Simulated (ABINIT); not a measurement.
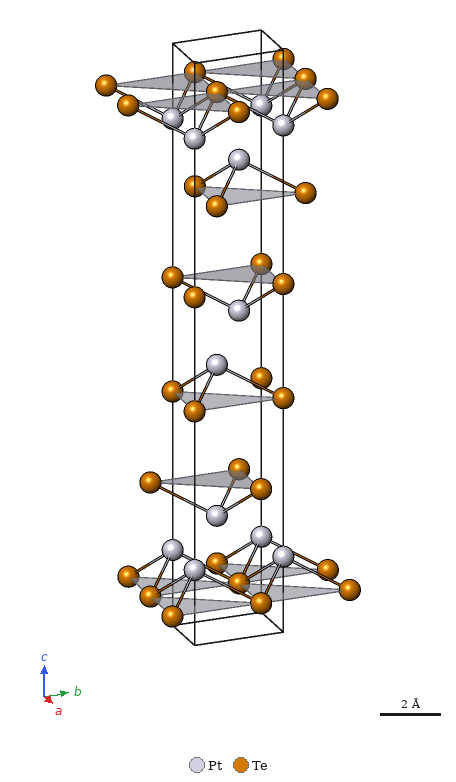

The structure as given in the input (polyhedral view of the cell 3 times as large as that of the calculation, set on its symmetry axes, seen slightly off an axis; polyhedra are completed across the faces of the cell). An atom can appear more than once, as a periodic image.

# Geometry relaxation of PtTe (part 1 of 2)

PtTe (4 atoms in the cell), computed with Kohn-Sham DFT of a periodic cell, PBEsol, PseudoDojo NC SR PBEsol v0.4.1 standard (ABINIT 10.8.3).

The structure derives from an entry of the Crystallography Open Database. The run did not end well.

### Output
```
.Version 10.8.3 of ABINIT
 Symmetries : space group R-3 m (#166); Bravais hR (rhombohedral)
================================================================================
 Values of the parameters that define the memory need of the present run
     intxc =       0    ionmov =       2      iscf =       7    lmnmax =       8
     lnmax =       8     mgfft =      90  mpssoang =       4    mqgrid =    3001
     natom =       4  nloc_mem =       1    nspden =       1   nspinor =       1
    nsppol =       1      nsym =      12    n1xccc =    2501    ntypat =       2
    occopt =       3   xclevel =       2
       mpw =       10042          nfft =      729000          nkpt =          32
================================================================================
================================================================================

--------------------------------------------------------------------------------
------------- Echo of variables that govern the present computation ------------
--------------------------------------------------------------------------------
 -outvars: echo values of preprocessed input variables --------
            acell      1.3309473967E+01  1.3309473967E+01  1.3309473967E+01 Bohr
              amu      1.95080000E+02  1.27600000E+02
          chkprim           0
      chksymtnons           0
          dilatmx      1.08000000E+00
             ecut      4.20000000E+01 Hartree
           ecutsm      5.00000000E-01 Hartree
           ionmov           2
              ixc     -116133
         kptrlatt        6    0    0      0    6    0      0    0    6
          kptrlen      4.49354073E+01
            natom           4
            nband          41
            ngfft          90      90      90
             nkpt          32
            nstep          80
             nsym          12
            ntime          50
           ntypat           2
           occopt           3
          optcell           2
           prtden           0
        prtebands           0
           prteig           0
            prtwf           0
            rprim      2.8134975780E-01  1.6243735840E-01  9.4575706100E-01
                      -2.8134975780E-01  1.6243735840E-01  9.4575706100E-01
                       0.0000000000E+00 -3.2487471680E-01  9.4575706100E-01
          spgroup         166
           tolmxf      2.00000000E-05
           tolsym      1.00000000E-06
           tolvrs      1.00000000E-12
           tsmear      1.83746611E-03 Hartree
            typat      1  1  2  2
           xangst      1.4045651654E-17  1.0327178833E-17  2.5911420222E+00
                      -3.9669923915E-17 -5.5696891712E-18  1.7391958401E+01
                       5.0827734384E-17 -1.4565457948E-17  8.0332063701E+00
                      -7.3333517791E-17 -1.5051038332E-16  1.1949894053E+01
            xcart      2.6542434885E-17  1.9515539647E-17  4.8965487753E+00
                      -7.4965291635E-17 -1.0525187140E-17  3.2866038171E+01
                       9.6050497586E-17 -2.7524726421E-17  1.5180559952E+01
                      -1.3858026447E-16 -2.8442340358E-16  2.2582026994E+01
             xred      1.2966666670E-01  1.2966666670E-01  1.2966666670E-01
                       8.7033333330E-01  8.7033333330E-01  8.7033333330E-01
                       4.0200000000E-01  4.0200000000E-01  4.0200000000E-01
                       5.9800000000E-01  5.9800000000E-01  5.9800000000E-01
            znucl       78.00000   52.00000

================================================================================

 chkinp: Checking input parameters for consistency.

================================================================================
== DATASET  1 ==================================================================

--- !DatasetInfo
iteration_state: {dtset: 1, }
dimensions: {natom: 4, nkpt: 32, mband: 41, nsppol: 1, nspinor: 1, nspden: 1, mpw: 10042, }
cutoff_energies: {ecut:  42.0, pawecutdg:  -1.0, }
electrons: {nelect:   6.80000000E+01, charge:   0.00000000E+00, occopt:   3.00000000E+00, tsmear:   1.83746611E-03, }
meta: {optdriver: 0, ionmov: 2, optcell: 2, iscf: 7, paral_kgb: 0, }
...

 Real(R)+Recip(G) space primitive vectors, cartesian coordinates (Bohr,Bohr^-1):
 R(1)=  3.7446173  2.1619558 12.5875290  G(1)=  0.1335250  0.0770907  0.0264812
 R(2)= -3.7446173  2.1619558 12.5875290  G(2)= -0.1335250  0.0770907  0.0264812
 R(3)=  0.0000000 -4.3239116 12.5875290  G(3)=  0.0000000 -0.1541814  0.0264812
 Unit cell volume ucvol=  6.1142892E+02 bohr^3
 Angles (23,13,12)=  3.26815580E+01  3.26815580E+01  3.26815580E+01 degrees

 getcut: wavevector=  0.0000  0.0000  0.0000  ngfft=  90  90  90
         ecut(hartree)=     48.989   => boxcut(ratio)=   2.14623

--- Pseudopotential description ------------------------------------------------
- pspini: atom type   1  psp file is ./Pt.upf
  78.00000  18.00000  180301                  znucl, zion, pspdat
12 -116133 3 -1 1358                          pspcod,pspxc,lmax,lloc,mmax
     nproj     2     2     2     2

- pspini: atom type   2  psp file is ./Te.upf
  52.00000  16.00000  180301                  znucl, zion, pspdat
12 -116133 2 -1 1294                          pspcod,pspxc,lmax,lloc,mmax
     nproj     2     2     2     0

   8.61786128E+03                                ecore*ucvol(ha*bohr**3)
--------------------------------------------------------------------------------

================================================================================

=== [ionmov= 2] Broyden-Fletcher-Goldfarb-Shanno method (forces)
================================================================================

--- Iteration: ( 1/50) Internal Cycle: (1/1)
--------------------------------------------------------------------------------

---SELF-CONSISTENT-FIELD CONVERGENCE--------------------------------------------

--- !BeginCycle
iteration_state: {dtset: 1, itime: 1, icycle: 1, }
solver: {iscf: 7, nstep: 80, nline: 4, wfoptalg: 0, }
tolerances: {tolvrs: 1.00E-12, }
...

     iter   Etot(hartree)      deltaE(h)  residm     vres2
 ETOT  1  -470.05110020400    -4.701E+02 1.741E-01 4.670E+03
 ETOT  2  -470.12134964908    -7.025E-02 4.184E-02 2.628E+04
 ETOT  3  -470.49980795565    -3.785E-01 6.992E-03 1.498E+03
 ETOT  4  -470.51752511912    -1.772E-02 2.881E-03 5.387E+01
 ETOT  5  -470.51817065548    -6.455E-04 1.914E-03 8.698E-01
 ETOT  6  -470.51817699709    -6.342E-06 2.979E-03 3.992E-03
 ETOT  7  -470.51817711026    -1.132E-07 7.223E-04 9.315E-04
 ETOT  8  -470.51817710831     1.950E-09 9.467E-04 9.363E-04
 ETOT  9  -470.51817711922    -1.091E-08 1.835E-04 1.919E-05
 ETOT 10  -470.51817711937    -1.518E-10 2.582E-04 5.979E-07
 ETOT 11  -470.51817711939    -1.756E-11 1.311E-04 4.102E-09
 ETOT 12  -470.51817711943    -4.297E-11 1.773E-04 1.350E-10
 ETOT 13  -470.51817711940     3.627E-11 8.681E-05 2.430E-11
 ETOT 14  -470.51817711941    -1.501E-11 1.146E-04 1.760E-12
 ETOT 15  -470.51817711941    -3.979E-12 5.487E-05 3.246E-13

 At SCF step   15       vres2   =  3.25E-13 < tolvrs=  1.00E-12 =>converged.

 Cartesian components of stress tensor (hartree/bohr^3)
  sigma(1 1)= -1.43108434E-05  sigma(3 2)=  0.00000000E+00
  sigma(2 2)= -1.43108428E-05  sigma(3 1)=  0.00000000E+00
  sigma(3 3)=  7.56903837E-06  sigma(2 1)=  0.00000000E+00

--- !ResultsGS
iteration_state: {dtset: 1, itime: 1, icycle: 1, }
comment   : Summary of ground state results
lattice_vectors:
- [  3.7446173,   2.1619558,  12.5875290, ]
- [ -3.7446173,   2.1619558,  12.5875290, ]
- [  0.0000000,  -4.3239116,  12.5875290, ]
lattice_lengths: [  13.30947,   13.30947,   13.30947, ]
lattice_angles: [ 32.682,  32.682,  32.682, ] # degrees, (23, 13, 12)
lattice_volume:   6.1142892E+02
convergence: {deltae: -3.979E-12, res2:  3.246E-13, residm:  5.487E-05, diffor: null, }
etotal    :  -4.70518177E+02
entropy   :   0.00000000E+00
fermie    :   3.32777352E-01
cartesian_stress_tensor: # hartree/bohr^3
- [ -1.43108434E-05,   0.00000000E+00,   0.00000000E+00, ]
- [  0.00000000E+00,  -1.43108428E-05,   0.00000000E+00, ]
- [  0.00000000E+00,   0.00000000E+00,   7.56903837E-06, ]
pressure_GPa:   2.0646E-01
xred      :
- [  1.2967E-01,   1.2967E-01,   1.2967E-01, Pt]
- [  8.7033E-01,   8.7033E-01,   8.7033E-01, Pt]
- [  4.0200E-01,   4.0200E-01,   4.0200E-01, Te]
- [  5.9800E-01,   5.9800E-01,   5.9800E-01, Te]
cartesian_forces: # hartree/bohr
- [  4.03179713E-19,   2.99356349E-19,   6.25438193E-03, ]
- [ -4.03179713E-19,  -2.99356349E-19,  -6.25438193E-03, ]
- [ -1.20481701E-19,   1.15377586E-18,  -2.07604893E-03, ]
- [  1.20481701E-19,  -1.15377586E-18,   2.07604893E-03, ]
force_length_stats: {min:   2.07604893E-03, max:   6.25438193E-03, mean:   4.16521543E-03, }
...

 Integrated electronic density in atomic spheres:
 ------------------------------------------------
 Atom  Sphere_radius  Integrated_density
    1        2.00000         14.52500567
    2        2.00000         14.52500567
    3        2.00000         11.91361181
    4        2.00000         11.91361181

---OUTPUT-----------------------------------------------------------------------

 Cartesian coordinates (xcart) [bohr]
  2.65424348854913E-17  1.95155396474846E-17  4.89654877526183E+00
 -7.49652916353819E-17 -1.05251871399289E-17  3.28660381707773E+01
  9.60504975860809E-17 -2.75247264210400E-17  1.51805599523077E+01
 -1.38580264474284E-16 -2.84423403579549E-16  2.25820269937314E+01
 Reduced coordinates (xred)
  1.29666666700000E-01  1.29666666700000E-01  1.29666666700000E-01
  8.70333333300000E-01  8.70333333300000E-01  8.70333333300000E-01
  4.02000000000000E-01  4.02000000000000E-01  4.02000000000000E-01
  5.98000000000000E-01  5.98000000000000E-01  5.98000000000000E-01
 Cartesian forces (fcart) [Ha/bohr]; max,rms= 6.25438E-03 2.69033E-03 (free atoms)
  4.03179712958698E-19  2.99356349225134E-19  6.25438193088883E-03
 -4.03179712958698E-19 -2.99356349225134E-19 -6.25438193088883E-03
 -1.20481700866020E-19  1.15377585699476E-18 -2.07604892860262E-03
  1.20481700866020E-19 -1.15377585699476E-18  2.07604892860262E-03
 Gradient of E wrt nuclear positions in reduced coordinates (gred)
 -7.87272138196420E-02 -7.87272138196420E-02 -7.87272138196420E-02
  7.87272138196420E-02  7.87272138196420E-02  7.87272138196420E-02
  2.61323260568627E-02  2.61323260568627E-02  2.61323260568627E-02
 -2.61323260568627E-02 -2.61323260568627E-02 -2.61323260568627E-02
 Scale of Primitive Cell (acell) [bohr]
  1.33094739665000E+01  1.33094739665000E+01  1.33094739665000E+01
 Real space primitive translations (rprimd) [bohr]
  3.74461727692018E+00  2.16195579281183E+00  1.25875289820131E+01
 -3.74461727692018E+00  2.16195579281183E+00  1.25875289820131E+01
  0.00000000000000E+00 -4.32391158562366E+00  1.25875289820131E+01
 Unitary Cell Volume (ucvol) [Bohr^3]=  6.11428924737335E+02
 Angles (23,13,12)= [degrees]
  3.26815579868622E+01  3.26815579868622E+01  3.26815579871951E+01
 Lengths [Bohr]
  1.33094739668291E+01  1.33094739668291E+01  1.33094739668144E+01
 Stress tensor in cartesian coordinates (strten) [Ha/bohr^3]
 -1.43108433975810E-05  0.00000000000000E+00  0.00000000000000E+00
  0.00000000000000E+00 -1.43108427548590E-05  0.00000000000000E+00
  0.00000000000000E+00  0.00000000000000E+00  7.56903837330000E-06
 Total energy (etotal) [Ha]= -4.70518177119414E+02

--- Iteration: ( 2/50) Internal Cycle: (1/1)
--------------------------------------------------------------------------------

---SELF-CONSISTENT-FIELD CONVERGENCE--------------------------------------------

--- !BeginCycle
iteration_state: {dtset: 1, itime: 2, icycle: 1, }
solver: {iscf: 7, nstep: 80, nline: 4, wfoptalg: 0, }
tolerances: {tolvrs: 1.00E-12, }
...

     iter   Etot(hartree)      deltaE(h)  residm     vres2
 ETOT  1  -470.51742558888    -4.705E+02 6.401E-05 3.349E+01
 ETOT  2  -470.51809720512    -6.716E-04 3.105E-05 9.833E+00
 ETOT  3  -470.51825058721    -1.534E-04 2.445E-05 6.075E-01
 ETOT  4  -470.51826054388    -9.957E-06 1.792E-05 1.838E-01
 ETOT  5  -470.51826313161    -2.588E-06 1.383E-05 8.538E-04
 ETOT  6  -470.51826314269    -1.109E-08 1.037E-05 2.223E-04
 ETOT  7  -470.51826314445    -1.759E-09 8.046E-06 2.203E-06
 ETOT  8  -470.51826314451    -5.730E-11 7.962E-06 1.992E-07
 ETOT  9  -470.51826314453    -2.643E-11 4.711E-06 4.278E-09
 ETOT 10  -470.51826314450     3.575E-11 6.193E-06 1.741E-10
 ETOT 11  -470.51826314453    -2.808E-11 2.771E-06 5.386E-12
 ETOT 12  -470.51826314449     3.320E-11 4.849E-06 2.956E-13

 At SCF step   12       vres2   =  2.96E-13 < tolvrs=  1.00E-12 =>converged.

 Cartesian components of stress tensor (hartree/bohr^3)
  sigma(1 1)= -7.72648144E-06  sigma(3 2)=  0.00000000E+00
  sigma(2 2)= -7.72648080E-06  sigma(3 1)=  0.00000000E+00
  sigma(3 3)=  1.04679922E-05  sigma(2 1)=  0.00000000E+00
```

The PBEsol cell relaxation behind this (4 atoms in its input) was stopped at its time limit on 4 MPI ranks of Arm Neoverse V1. Launch command: `mpirun --bind-to none -np 4 abinit run.abi > log 2>&1`.
